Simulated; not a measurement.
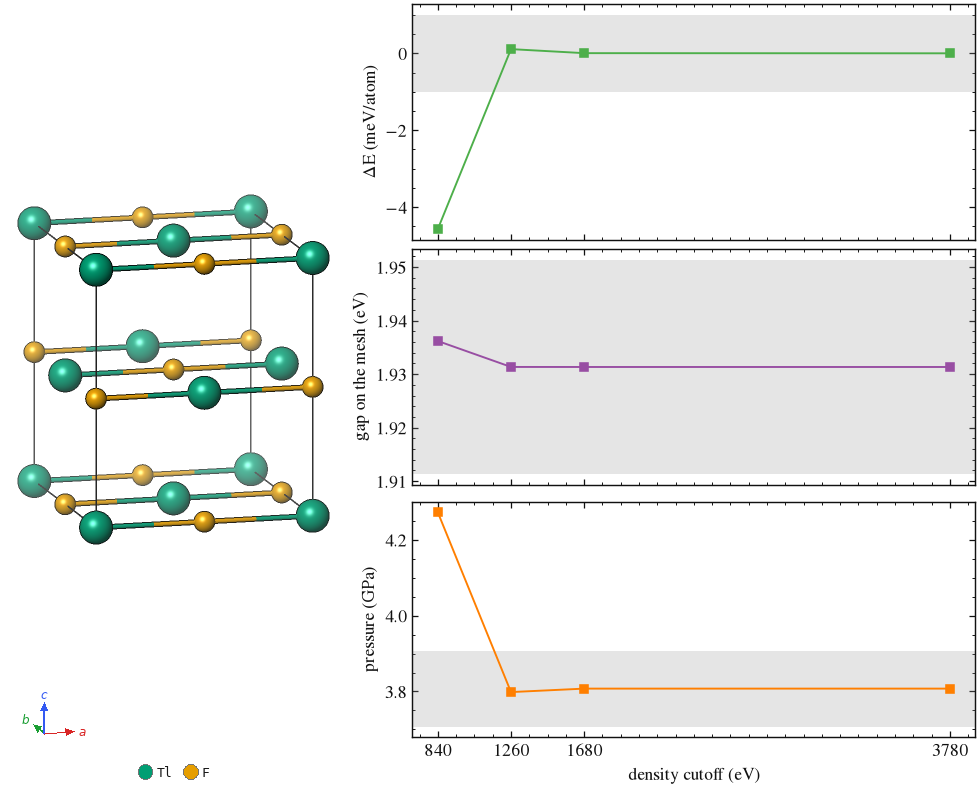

Beside the plot: the structure in its conventional cell.

Convergence test: the density cutoff is varied and all else is held.
- system: TlF (Fmmm, 2 atoms in the cell)
- method: DFT PBE, scalar-relativistic, plane waves, PAW; cutoff 420 eV, 8×8×8 k-mesh, Gaussian smearing of 0.02 eV
ΔE is the free energy less its value at the largest setting, 3780 eV.
Dashed lines or grey bands mark the tolerance: 1 meV/atom, 0.02 eV and 0.1 GPa.

Q: What is enough for the free energy to 1 meV/atom?

A: The free energy is within 1 meV/atom of the largest setting's value from 1260 eV on. It is off by −4.6 meV/atom at 840 eV.

Q: How does the gap on the mesh behave (tolerance 0.02 eV)?

A: The gap on the mesh is within 0.02 eV of the largest setting's value at every setting shown, 840 eV included. The largest deviation is 0.005 eV.

Q: How does the pressure behave (tolerance 0.1 GPa)?

A: The pressure is within 0.1 GPa of the largest setting's value from 1260 eV on. It is 4.27 GPa at 840 eV and 3.81 GPa at 3780 eV.

Time and hardware: 4 timed runs behind this (PBE single point; inputs of 2 atoms) took 0.84 to 1 s of wall time each, on 2 threads (processor not recorded). The program was a development build.
